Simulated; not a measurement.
# AlCu3 (Immm): further runs

Runs on AlCu3. Level: PBEsol. Tasks: single point.

All numbers are computed with an electronic-structure code; they aren't measurements. Logs are shortened: lines on timing, memory, paths and dates and some standing lists are left out, and cuts for length are marked.

**1. The structure**

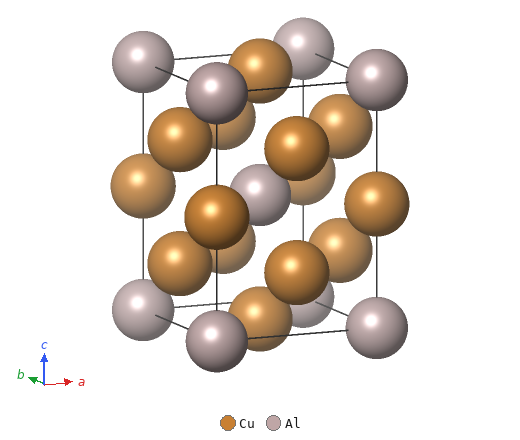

The structure, seen slightly off an axis (copper orange, aluminium light grey).

The cell comes from a database or a generator and needn't be the stable form of this composition.

**2. Single point, PBEsol, 12.04 Å³/atom**

Contents of input.yaml:

```yaml
crystal:
  lattice:
    - [-0.0577602198, 2.888010988, 2.888010988]
    - [2.888010988, -0.0577602198, 2.888010988]
    - [2.8302507682, 2.8302507682, 0.0]
  atoms:
    - { symbol: Cu, position: [0.75, 0.75, 0.75] }
    - { symbol: Cu, position: [0.25, 0.25, 0.25] }
    - { symbol: Cu, position: [0.5, 0.5, 0.5] }
    - { symbol: Al, position: [0.0, 0.0, 0.0] }
hamiltonian:
  xc: pbesol
  pseudopotentials: { kind: paw }
kpoints:
  mp_grid: { grid: [7, 7, 7] }
scf:
  occupations: { method: fermi_dirac, width: 0.05 }
output:
  forces: true
  stress: true
  eigenvalues: true
```

Potentials or basis: built-in PAW.

On the command line:

```console
dft run input.yaml --threads 2 --pin off --max-ram 5632MiB --backend cpu --events-out ev --progress --plain --runs-dir out
```

What it wrote:

```text
Warning: RAYON_NUM_THREADS=2 ignored (pool sized by the plan → 2); use --threads N
Engine: dft, aarch64-unknown-linux-gnu
Pseudopotentials: kind: paw
Pseudopotential: Cu, paw, valence charge 19, recommended cutoff 420 eV (normal), Cu.paw
Pseudopotential: Al, paw, valence charge 3, recommended cutoff 420 eV (normal), Al.paw
Functional definition: PBEsol
  exchange = pbesol_x
  correlation = pbesol_c
Crystal: 4 atoms, lattice volume = 48.156 Å³
Basis set: ecut = 420 eV, 933 PW (Γ), exchange–correlation on 60×60×54 points (8 copies of the dense FFT grid, shifted against one another)
Bands: 36, of which v1, the nominal top of the filled ones, is band 30 counted from 1 (29 counted from 0)
Symmetry: 8 space group operations
Space group: Immm (ITA 71), of the structure as read, at distance tolerance 3.6e-5 Å
k-points: 64 of 343
Non-local potential: Cu, projectors of the file, l = 0: 3, l = 1: 2, l = 2: 3, l = 3: 1
Non-local potential: Al, projectors of the file, l = 0: 2, l = 1: 2, l = 2: 1
PAW form: soft (Blöchl's): semilocal exchange-correlation on the pseudo side does not see the compensation charge
PAW frozen core: Cu, regenerated for the run's functional, and the local potential with it (the file was generated under x = pbe(κ = 0.804, μ = 0.2195149727645171), c = pbe(β = 0.06672455060314922))
PAW frozen core: Al, regenerated for the run's functional, and the local potential with it (the file was generated under x = pbe(κ = 0.804, μ = 0.2195149727645171), c = pbe(β = 0.06672455060314922))
PAW one-centre angular grid: Cu, 590 points (default); XC on 64 Gauss nodes
PAW one-centre angular grid: Al, 110 points (default); XC on 64 Gauss nodes
Initial density: superposition of atomic densities (neutral atoms: chi_scale 0, normalization atom), corrected by the library's trained network
Initial wavefunctions: pseudopotential atomic-orbital guess
Functional: x = pbesol(κ = 0.804, μ = 0.12345679012345678), c = pbesol(β = 0.046)
SCF iter   1: F=—  HF=-20291.588706 eV  |F-HF|=—  |Δ(HF+E_count)|=         —  Δρ=1.36e-2  dr2=4.50e-2  ethr=1.77e-3  ⟨swp⟩=5.5  Hψ=8059  notcnv=0  defer=19
preconditioner: auto → Kerker (q_TF=auto, 2.830 Å⁻¹)  [metal: Δε(μ)=0.056 eV  Ē_g=8.860 eV  σ=0.050 eV  W_gap=0.26  n_scr=14 (ndim 8)  ℏωp=32.1 eV  f_vac=0.000  D(μ)=0.48/eV (n_scr^D=0)]
SCF iter   2: F=—  HF=-20291.578325 eV  |F-HF|=—  |Δ(HF+E_count)|=   1.04e-2  Δρ=9.77e-4  dr2=5.46e-4  ethr=7.50e-5  ⟨swp⟩=2.0  Hψ=4164  notcnv=0  defer=77
SCF iter   3: F=—  HF=-20291.577794 eV  |F-HF|=—  |Δ(HF+E_count)|=   5.31e-4  Δρ=1.43e-3  dr2=6.59e-4  ethr=9.10e-7  ⟨swp⟩=2.0  Hψ=3954  notcnv=0  defer=77
SCF iter   4: F=—  HF=-20291.577570 eV  |F-HF|=—  |Δ(HF+E_count)|=   2.24e-4  Δρ=3.31e-4  dr2=5.58e-5  ethr=9.10e-7  ⟨swp⟩=2.4  Hψ=3137  notcnv=0  defer=77
SCF iter   5: F=—  HF=-20291.577562 eV  |F-HF|=—  |Δ(HF+E_count)|=   8.53e-6  Δρ=2.31e-4  dr2=2.63e-5  ethr=9.31e-8  ⟨swp⟩=2.0  Hψ=3561  notcnv=0  defer=77
SCF iter   6: F=—  HF=-20291.577555 eV  |F-HF|=—  |Δ(HF+E_count)|=   7.11e-6  Δρ=5.85e-5  dr2=1.89e-6  ethr=4.38e-8  ⟨swp⟩=2.5  Hψ=3455  notcnv=0  defer=77
SCF iter   7: F=—  HF=-20291.577555 eV  |F-HF|=—  |Δ(HF+E_count)|=   1.58e-7  Δρ=1.21e-5  dr2=1.09e-7  ethr=3.15e-9  ⟨swp⟩=2.0  Hψ=3370  notcnv=0  defer=77
SCF iter   8: F=-20291.577555 eV  HF=-20291.577555 eV  |F-HF|=4.70e-9  |Δ(HF+E_count)|=   3.49e-8  Δρ=3.55e-6  dr2=6.63e-9  ethr=1.67e-10  ⟨swp⟩=7.0  Hψ=8235  notcnv=0
SCF 1 converged in 8 iterations: F = -20291.577555 eV  dr2 = 6.63e-9
SCF converged after 8 iterations
Free energy (F): -20291.577555 eV
Harris-Foulkes:  -20291.577555 eV  (|F-HF|=4.70e-9)
Internal energy: -20291.573457 eV  (E = F + TS)
E sigma→0 (E₀):  -20291.575506 eV
Entropy (-TS):   -0.004098 eV (-1.025 meV/atom)
Fermi energy:    15.321553 eV
--- Per-component energies (eV) ---
  E_band       = -1157.274755
  E_kinetic    = 926.239078
  E_local      = -13885.863688  (includes V_loc(G=0)·N_el)
  E_nonlocal   = 1181.755842
  E_hartree    = 6173.224465
  E_xc         = -308.812216
  E_vxc        = -378.419413  (∫ρ·V_xc dr)
  E_paw        = -5331.266583  (= ΣΔE_a)
  E_vpaw       = -1347.438107  (= ΣTr[D̂ρ^β])
  E_aug_tail   = 0.000743  (compensation charges beyond the density's cutoff)
  E_ewald      = -9047.488844
  E_core_change = 0.637746  (= ΣΔE_core)
  E_smearing   = -0.004098  (= −TS)
  E_closure    = 0.000000  (closes the sum)
  Σ components = -20291.577555   (vs F -20291.577555, Δ=0.00e0)
--- Forces (eV/Å), atoms counted from 1 ---
  atom   1  Cu     0.00000000     0.00000000     0.00369816
  atom   2  Cu    -0.00000000    -0.00000000    -0.00369816
  atom   3  Cu     0.00000000     0.00000000     0.00000000
  atom   4  Al     0.00000000     0.00000000     0.00000000
  max |Σ_I F_I| component: 4.34e-18 eV/Å
--- Stress (GPa, compression-positive) ---
       -0.579456       5.031047       0.000000
        5.031047      -0.579456       0.000000
        0.000000       0.000000      -0.618108
  P = ⅓ Tr σ = -0.5923 GPa (-5.923 kbar)
--- Band table (eV; the first three rows and the last of 64) ---
  k-point 0: bands = ["-97.6106", "-97.6082", "-97.2902", "-55.1460", "-55.1392", "-55.1362", "-55.1279", "-55.1229", "-55.1133", "-54.8136", "-54.8109", "-54.8055", "4.6143", "10.5594", "10.5702", "10.6272", "10.6477", "10.6715", "11.4285", "11.4846", "11.5354", "12.4877", "12.5074", "12.5561", "12.7020", "12.7024", "12.8259", "12.8349", "18.7663", "18.9026", "19.2661", "19.2757", "19.3775", "19.6222", "20.5073", "21.7434"]
  k-point 1: bands = ["-97.6105", "-97.6083", "-97.2902", "-55.1463", "-55.1393", "-55.1358", "-55.1280", "-55.1226", "-55.1138", "-54.8137", "-54.8108", "-54.8054", "4.9053", "10.5101", "10.5275", "10.5449", "10.8061", "10.8181", "11.4318", "11.4744", "11.5007", "12.3181", "12.3630", "12.3864", "12.7585", "12.7686", "12.8049", "12.8148", "16.7114", "18.0781", "18.2525", "19.4139", "20.0790", "20.1588", "21.1748", "21.4707"]
  k-point 2: bands = ["-97.6101", "-97.6086", "-97.2903", "-55.1460", "-55.1396", "-55.1353", "-55.1288", "-55.1216", "-55.1152", "-54.8141", "-54.8105", "-54.8050", "5.7577", "10.0967", "10.5487", "10.5987", "11.0542", "11.0591", "11.2071", "11.4218", "11.4384", "12.0260", "12.1251", "12.1362", "12.7147", "12.7406", "12.8483", "12.8595", "14.4346", "17.6433", "17.7659", "18.9796", "19.2916", "19.3234", "20.9159", "22.6626"]
  k-point 63: bands = ["-97.6096", "-97.6090", "-97.2904", "-55.1514", "-55.1387", "-55.1353", "-55.1263", "-55.1237", "-55.1115", "-54.8132", "-54.8121", "-54.8040", "8.5156", "8.8553", "9.8503", "10.2979", "11.1654", "11.3607", "11.4260", "11.5245", "11.8571", "12.1533", "12.2215", "12.2639", "12.5146", "12.6388", "12.9464", "12.9761", "13.0149", "13.2417", "13.9251", "17.8129", "18.3089", "25.0256", "25.2534", "25.3197"]
```

It took 2.6 s on 2 threads of Arm Neoverse V2, shared host; peak memory 0.37 GiB.

Results:

```
Free energy            : -20291.5776 eV
Pressure               : -0.6 GPa
Largest force          : 0.004 eV/Å
Band gap on the k mesh : none (metal or under the smearing width)
```

**3. Single point, PBEsol, 12.04 Å³/atom**

Edit input.yaml of step 2 so:

```diff
@@ -2,5 +2,5 @@
   lattice:
-    - [-0.0577602198, 2.888010988, 2.888010988]
-    - [2.888010988, -0.0577602198, 2.888010988]
-    - [2.8302507682, 2.8302507682, 0.0]
+    - [-0.0288801099, 2.888010988, 2.888010988]
+    - [2.888010988, -0.0288801099, 2.888010988]
+    - [2.8591308781, 2.8591308781, 0.0]
   atoms:
```

Potentials or basis: built-in PAW.

On the command line:

```console
dft run input.yaml --threads 2 --pin off --max-ram 5632MiB --backend cpu --events-out ev --progress --plain --runs-dir out
```

It took 2.2 s on 2 threads of Arm Neoverse V2, shared host; peak memory 0.37 GiB.

Results (log left out):

- Free energy: -20291.6003 eV
- Pressure: -0.8 GPa
- Band gap on the k mesh: none (metal or under the smearing width)
